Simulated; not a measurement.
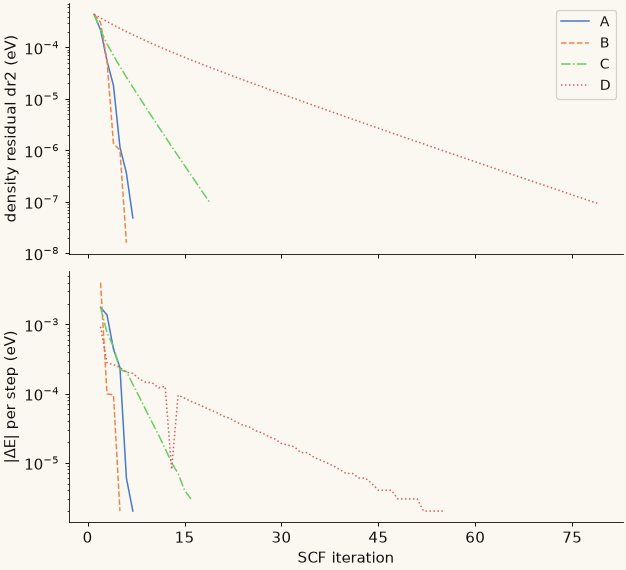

The same cell was run with different SCF settings; each curve is one run.
CdCO3 (R-3c, 10 atoms in the cell); DFT, PBE, PAW, plane waves, scalar-relativistic; cutoff 420 eV, 4×4×4 k-mesh, Fermi–Dirac smearing of 0.05 eV.
All start from atomic densities corrected by a trained network.
Iteration limit: 80.

A: Anderson, beta 0.2, history 4, no preconditioner
B: MSR1 mixing, preconditioner ldos
C: linear mixing, beta 0.2, no preconditioner
D: linear mixing, beta 0.05, no preconditioner

How did each run end?

Answer. Run B converged in 6 iterations. Run A converged in 7 iterations. Run C converged in 19 iterations. Run D converged in 79 iterations.

The converged runs agree in energy within 1 meV per atom.

Cost: 4 timed runs behind this (inputs of 10 atoms) took 2.5 to 12 s of wall time each, on 2 threads of Arm Neoverse V1. The hosts were shared, so the times are rough. The program was a development build.
